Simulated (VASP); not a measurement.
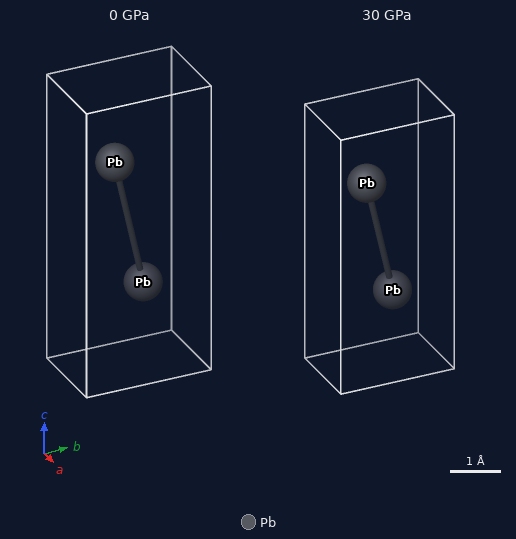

Crystalline Pb (set up in P6_3/mmc), relaxed (cell and atoms) at several target pressures. The picture shows the first and the last member. Style: ball-and-stick. Shown: the cell of the calculation, slightly off an axis.

Computed with VASP 6.6.1: PBEsol, VASP PAW PBE potentials, recommended. Settings: plane-wave cutoff 600 eV; k-point mesh 9 × 9 × 5; occupations fermi-dirac; smearing width 0.05 eV; no spin polarisation.

```tsv
pressure (GPa)	volume (Å³/atom)	a (Å)	c (Å)
0	29.803	3.431	5.845
2	28.729	3.392	5.765
5	27.431	3.340	5.678
10	?	?	?
20	23.614	3.181	5.388
30	22.095	3.123	5.231
```

Fill in the missing row.

Murnaghan's form V = V₀(1 + B′P/B₀)^(−1/B′), with V₀ = 29.803 Å³ from the row at zero pressure, fits the other rows with B₀ = 50.7 GPa and B′ = 4.15 (largest miss 0.021 Å³). At 10 GPa it gives 29.803 × (1 + 4.15 × 10/50.7)^(−1/4.15) = 25.803 Å³ per atom. The calculation gives 25.819 Å³/atom (a = 3.275 Å, c = 5.560 Å). The estimate is 0.016 Å³/atom too low. From the first member to the last: Pb–Pb 3.531 → 3.177 Å, Pb–Pb 3.431 → 3.123 Å.

The whole series:

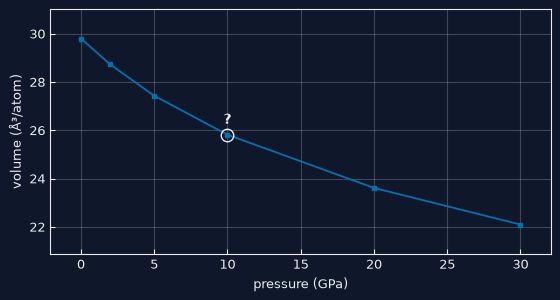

Time and hardware: 6 timed runs behind this (PBEsol cell relaxation; inputs of 2 atoms) needed 3.2 to 11 min of wall time each (median 5.5 min), on one MPI rank of Intel Xeon Platinum 8375C (Ice Lake). Launch command: `mpirun -np 1 vasp_std > vasp.out`. The hosts were shared, so the times are rough.
